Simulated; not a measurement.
# ZnO: what the fields show

```yaml
crystal:
  lattice:
    - [-3.27948, 0.00000, -0.01230]
    - [0.00000, -5.68022, 0.00000]
    - [0.01985, 0.00000, 5.29313]
  atoms:
    - { symbol: Zn, position: [0.00000, 0.66667, 0.00150] }
    - { symbol: Zn, position: [0.50000, 0.16667, 0.00150] }
    - { symbol: Zn, position: [0.50000, 0.83333, 0.50150] }
    - { symbol: Zn, position: [0.00000, 0.33333, 0.50150] }
    - { symbol: O, position: [0.00000, 0.66667, 0.38060] }
    - { symbol: O, position: [0.50000, 0.16667, 0.38060] }
    - { symbol: O, position: [0.50000, 0.83333, 0.88060] }
    - { symbol: O, position: [0.00000, 0.33333, 0.88060] }
```

Space group Cc; changed on purpose from its base cell (strain +0.0075 x Voigt [0, 0, 0, 0, 1, 0], atoms carried along).

All numbers below come from DFT PBE, scalar-relativistic, plane waves, PAW.

The density is the valence pseudo-density of a PAW calculation; it isn't the true density close to the nuclei.

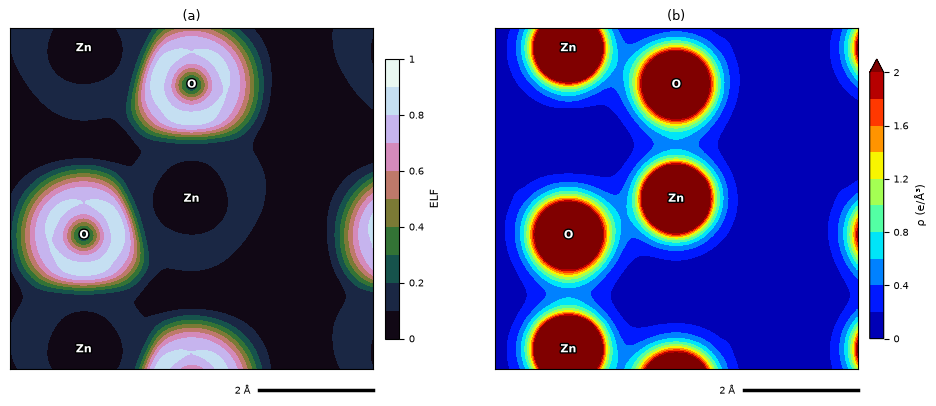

Figure 1. (a) ELF; (b) valence electron density on the (100) plane of the conventional cell.

Q: Describe what can be read from this map.

A: The section cuts through Zn and O sites.
Zn–O (2.01 Å): ρ at the midpoint is about 0.58 e/Å³; the ELF peaks at about 0.85 in the valence shell of O, 0.6 Å from its nucleus, and is about 0.25 at the midpoint; no localised pair shows between them.
Between the atoms the lowest density in this plane is 0.02 e/Å³.

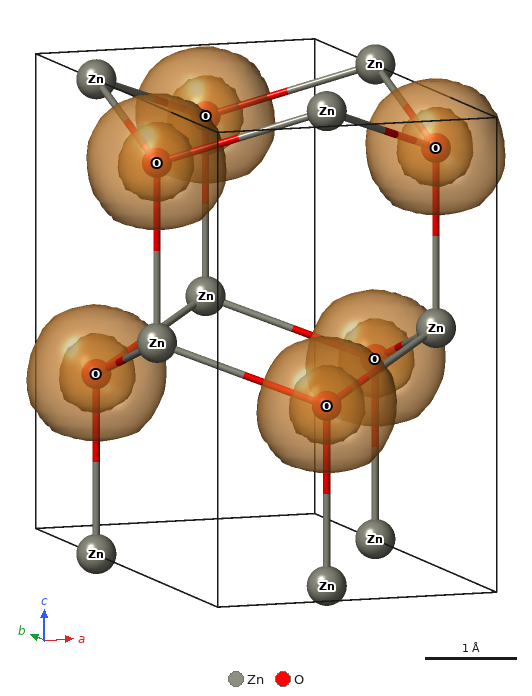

Figure 2. Isosurface of the ELF at 0.75 (orange), seen slightly off an axis. Core shells and regions of very low density are left out. Sticks mark near contacts.

Q: Describe the localisation domains.

A: At this value the surface marks out four regions wrapped around O (the valence shell of each), counted in one cell of 8 atoms. Any copies at cell faces, edges or corners count once. Along the contacts the grid gives the following. Zn–O (1.99 Å): the ELF peaks at about 0.85 in the valence shell of O, 0.6 Å from its nucleus, and is about 0.25 at the midpoint: no shared electron pair shows on this line.

Q: Does the calculation make it a metal, or give it a gap?

A: It is gapped, with a Kohn–Sham gap of 0.74 eV on the k-point mesh (the band edges may lie off the mesh, which would make the gap smaller).

Time and hardware: the PBE single point behind this (4 atoms in its input) took 23 s (wall time) on one thread of Intel Xeon Platinum 8488C (Sapphire Rapids), with a peak memory of 0.57 GiB. The command was `dft run input.yaml --threads 1 --pin off --max-ram 2560MiB --backend cpu --events-out ev --progress --plain --runs-dir out`. The host was shared, and the program was a development build.
